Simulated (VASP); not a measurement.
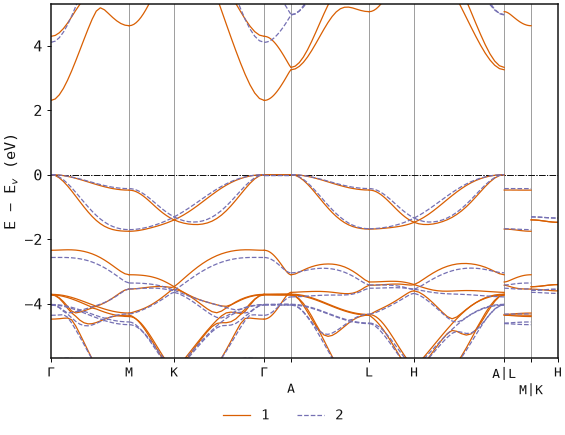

Band structures of Al₂O₃, space group P-3m1, 5 atoms in the cell (a = 3.017 Å, c = 7.575 Å (hexagonal axes)), by two methods on the same cell. Each is counted from its own valence-band top.

Which curve is which? The methods: TB-mBJ, PBE.

Answer. 1 is PBE; 2 is TB-mBJ. PBE gives a gap of 2.30 eV along the path and TB-mBJ gives a gap of 4.10 eV along the path.

Settings. PBE: VASP PAW PBE potentials, release 64 (Al_GW, O_GW), no spin polarisation, no spin-orbit coupling, 7×7×3 k mesh, 900 eV cutoff, Fermi-Dirac smearing of 0.05 eV (VASP). TB-mBJ: VASP PAW PBE potentials, release 64 (Al, O), no spin polarisation, no spin-orbit coupling, 7×7×3 k mesh, 520 eV cutoff, Fermi-Dirac smearing of 0.05 eV (VASP).

The usual form of Al2O3 is corundum. LDA, GGA and most meta-GGA functionals understate gaps. TB-mBJ: the PAW data sets were made with another functional. TB-mBJ: this is a model potential built to give gaps, with no total energy.

Wall time of the runs with 5 atoms in the input: TB-mBJ band structure, 2.6 min on one MPI rank of Intel Xeon Platinum 8488C (Sapphire Rapids); PBE band structure, 5.3 min on one MPI rank of Intel Xeon 6975P-C (Granite Rapids). Each time covers all that its run computed. The hosts were shared with other jobs, which can slow a run.
